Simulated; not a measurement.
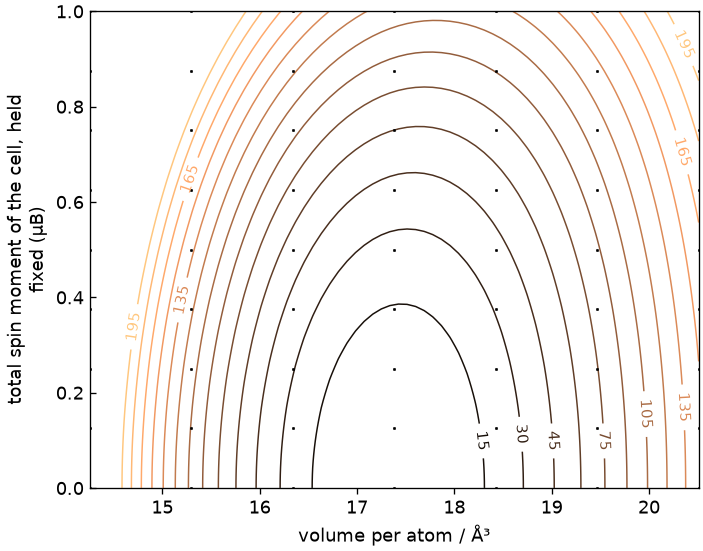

Energy landscape of Ti (Fm-3m, No. 225; 1 atom in the cell). The energy is mapped over volume and a fixed ferromagnetic moment. The first coordinate is: volume per atom; the second: total spin moment of the cell, held fixed. Nothing is relaxed (shape and fractional coordinates fixed). The grid has 7 × 9 points. Points are written as (first, second). Energies: meV/atom, counted from the lowest grid point. The moment is held fixed and parallel; antiferromagnetic orders weren't tried. Method: DFT PBE, scalar-relativistic, plane waves, PAW. Settings: cutoff 520 eV, k-mesh 20×20×20, gaussian smearing 0.15 eV.

In the figure: contour lines labelled in meV/atom (none above 195), dots at the grid points. Between grid points the surface is interpolated. 

Where are the wells?

Answer. The lowest grid point is at (17.38 Å³, 0.000 μB). It lies on the edge of the map, which is a mirror line here (the non-magnetic state). The highest grid point, (14.25 Å³, 1.000 μB), lies 440 meV/atom above the lowest.

Time for the 63 points that were run: 19 min on 1 thread of Arm Neoverse N1 (shared host).
